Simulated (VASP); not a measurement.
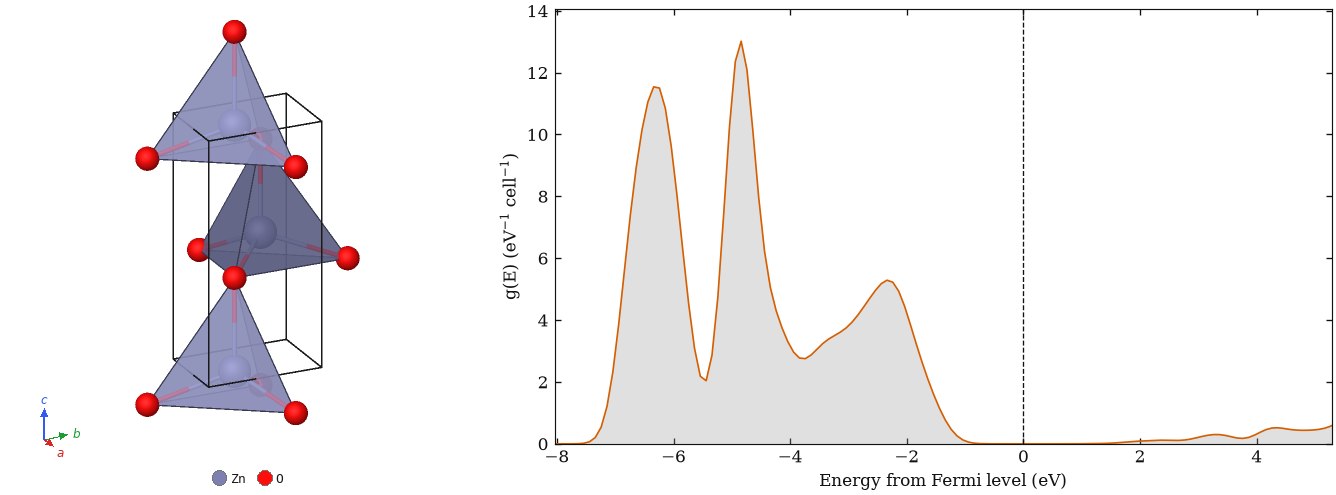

Density of states, beside the structure. Energies are counted from the Fermi level, put mid-gap where there is a gap. The DOS curve is built from the levels of the k mesh with Gaussians 0.55 eV wide, which also blur the band edges; ripples of that width can come from the mesh.

System: wurtzite ZnO, space group P6_3mc (No. 186), 4 atoms in the cell.

```cif
data_structure
_symmetry_space_group_name_H-M 'P6_3mc'
_symmetry_Int_Tables_number 186
_cell_length_a 3.2368
_cell_length_b 3.2368
_cell_length_c 5.2239
_cell_angle_alpha 90.000
_cell_angle_beta 90.000
_cell_angle_gamma 120.000
_cell_volume 47.40
loop_
_atom_site_label
_atom_site_type_symbol
_atom_site_symmetry_multiplicity
_atom_site_Wyckoff_symbol
_atom_site_fract_x
_atom_site_fract_y
_atom_site_fract_z
_atom_site_occupancy
Zn1 Zn 2 b 0.33333 0.66667 0.49998 1
O1 O 2 b 0.66667 0.33333 0.37903 1
```

Computed with VASP: TB-mBJ, VASP PAW PBE potentials, release 64 (Zn, O), no spin polarisation, no spin-orbit coupling, 9×9×5 k mesh, 520 eV cutoff, Gaussian smearing of 0.03 eV.

Question: Is there a gap at the Fermi level, and how wide?

Answer: There is a gap; over the k points computed it is 2.57 eV (direct to within 0.02 eV).

The PAW data sets were made with another functional. This is a model potential built to give gaps, with no total energy. The cell was derived from a database entry in an earlier step, so it needn't be the measured one.

Run time: the TB-mBJ band structure behind this (4 atoms in its input) needed 1.7 min of wall time on 2 MPI ranks of Intel Xeon Platinum 8375C (Ice Lake). Launch command: `mpirun -np 2 vasp_std > vasp.out`. The host was shared, so the time is rough.
